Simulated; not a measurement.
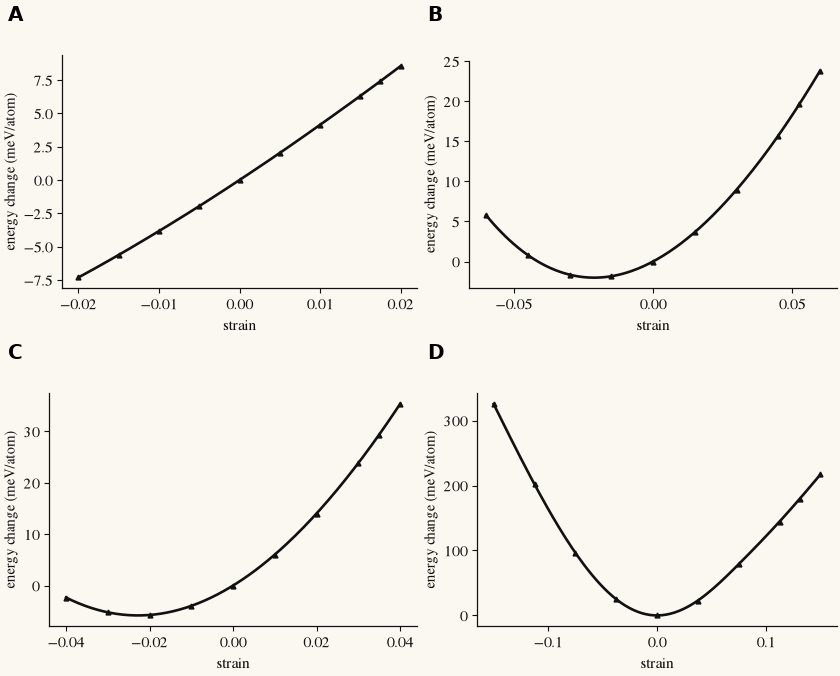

Each panel shows the energy change against strain for one of these solids: Hf, P6_3/mmc (No. 194), 22.4 Å³/atom, strain pattern [1, -1, 0, 0, 0, 0]; Li, P6_3/mmc (No. 194), 21.3 Å³/atom, strain pattern [1, 1, 0, 0, 0, 0]; Sr, Im-3m (No. 229), 57.0 Å³/atom, strain pattern [0, 0, 1, 0, 0, 0]; Zr, P6_3/mmc (No. 194), 23.3 Å³/atom, strain pattern [1, 0, 0, 0, 0, 0].

Computed with an electronic-structure code: homogeneous strain of a crystal along one Voigt pattern with engineering shear, fractional coordinates fixed, by plane-wave density functional theory with PAW datasets, free energies less that of the undisturbed cell, pressure positive in compression; scalar-relativistic. Level: PBEsol, no spin polarisation.

### Which panel belongs to which solid?

A is Sr (energy change from −7.31 meV/atom to 8.55 meV/atom); B is Li (energy change from −1.84 meV/atom to 23.80 meV/atom); C is Zr (energy change from −5.72 meV/atom to 35.32 meV/atom); D is Hf (energy change from 0 meV/atom to 325 meV/atom).

For Hf, limits of the calculation: reference crystal is not relaxed.

For Li, limits of the calculation: reference crystal is not relaxed.

For Sr, limits of the calculation: reference crystal is not relaxed.

For Zr, limits of the calculation: reference crystal is not relaxed.

Timing: 40 of the runs behind this (PBEsol single point) took 3.5 to 36 s of wall time each (median 9.5 s), on one thread of Arm Neoverse V1 or Arm Neoverse V2. Launch command: `dft run input.yaml --threads 1 --pin off --max-ram 2560MiB --backend cpu --events-out ev --progress --plain --runs-dir out`. The hosts were shared with other jobs. The program was a development build.
